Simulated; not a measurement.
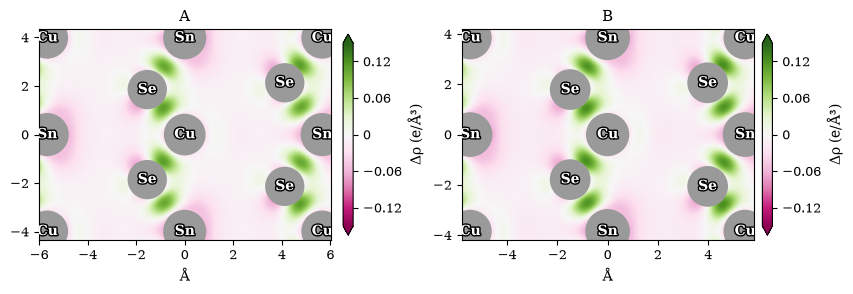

Cu₂NiSnSe₄: deformation density on the (110) plane of the conventional cell at two volumes, with the same fractional coordinates and one colour scale. Grey discs cover the cores. Panel B has 90 % of the volume of panel A.

Space group I-4; spin-polarised. r2SCAN tends to overestimate the moments of metals. The cell comes from a database of computed structures, not from a measurement.

Method: DFT r2SCAN, scalar-relativistic, plane waves, PAW.

What changes between the database cell and the scaled one?

Answer. From A to B, Cu–Se goes from 2.41 to 2.33 Å, and Δρ at its midpoint from +0.09 to +0.1 e/Å³.
- From A to B, Se–Sn goes from 2.63 to 2.54 Å, and Δρ at its midpoint from +0.1 to +0.11 e/Å³.
- The pressure is −1.0 GPa in A and 7.4 GPa in B.
- Bader charges in A: Cu +0.44, Ni +0.50, Sn +1.14 and Se −0.63 e; in B: Cu +0.41, Ni +0.41, Sn +1.19 and Se −0.61 e.
- The rearranged charge is 0.21 e an atom in A and 0.21 e in B.
- The net moment is 1.66 μB a cell in A and 1.46 μB in B.

Timing: of two timed runs behind this (inputs of 8 atoms), the shorter took 8.4 min of wall time and the longer 16 min, on 2 threads of Arm Neoverse N1. The hosts were shared, so the times are rough. The program was a development build.
